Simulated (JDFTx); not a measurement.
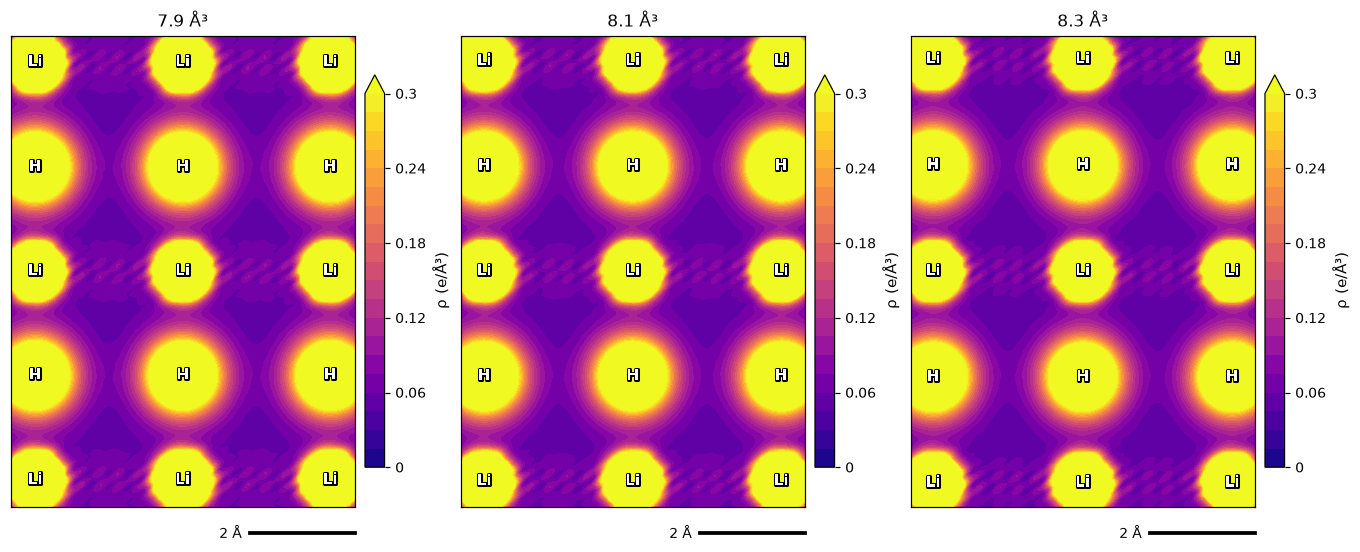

LiH. The valence pseudo-density of cells scaled evenly to different volumes (given per atom above each panel), on the (101̄) plane of each (indices in the axes of the cell below), at one length scale and on one colour scale.

Computed with JDFTx 1.7.0 (patched build), Kohn-Sham DFT of a periodic cell, PBEsol, PseudoDojo-SR-PBEsol-0.4.1-standard.

The density is the valence pseudo-density of a pseudopotential calculation; it isn't the true density close to the nuclei.

The largest cell:

```
CELL_PARAMETERS angstrom
0.00000 2.07670 2.07670
2.07670 0.00000 2.07670
2.07670 2.07670 0.00000
ATOMIC_POSITIONS crystal
Li 0.00000 0.00000 0.00000
H 0.50000 0.50000 0.50000
```

| volume (Å³/atom) | Li–H contact in the plane (Å) | ρ at its midpoint (e/Å³) | pressure (GPa) | gap on the mesh (eV) | 
| --- | --- | --- | --- | --- |
| 7.94 | 1.995 | 0.128 | −0.3 | 2.94 | 
| 8.11 | 2.009 | 0.125 | −1.1 | 2.96 | 
| 8.28 | 2.023 | 0.122 | −1.7 | 2.97 | 
| 8.45 | 2.037 | ? | ? | ? | 
| 8.96 | 2.077 | 0.112 | −3.9 | 3.01 | 

Q: Estimate the missing row, and compare with the calculation.

A: Over the known rows ln ρ falls by 1.62 per Å of Li–H distance (a least-squares line), which gives 0.119 e/Å³ at 2.037 Å; the calculation gives 0.119 e/Å³. For the pressure, a straight line in volume between the neighbouring rows gives −2.2 GPa; the calculation gives −2.3. For the gap on the mesh, a straight line in volume between the neighbouring rows gives 2.98 eV; the calculation gives 2.98.

Timing: 5 timed runs behind this (PBEsol equation of state; inputs of 2 atoms) needed 12 to 13 s of wall time each (median 13 s), on one thread of Arm Neoverse V2. Launch command: `jdftx -c 1 -i LiH.in -o LiH.out`. The hosts were shared with other jobs.
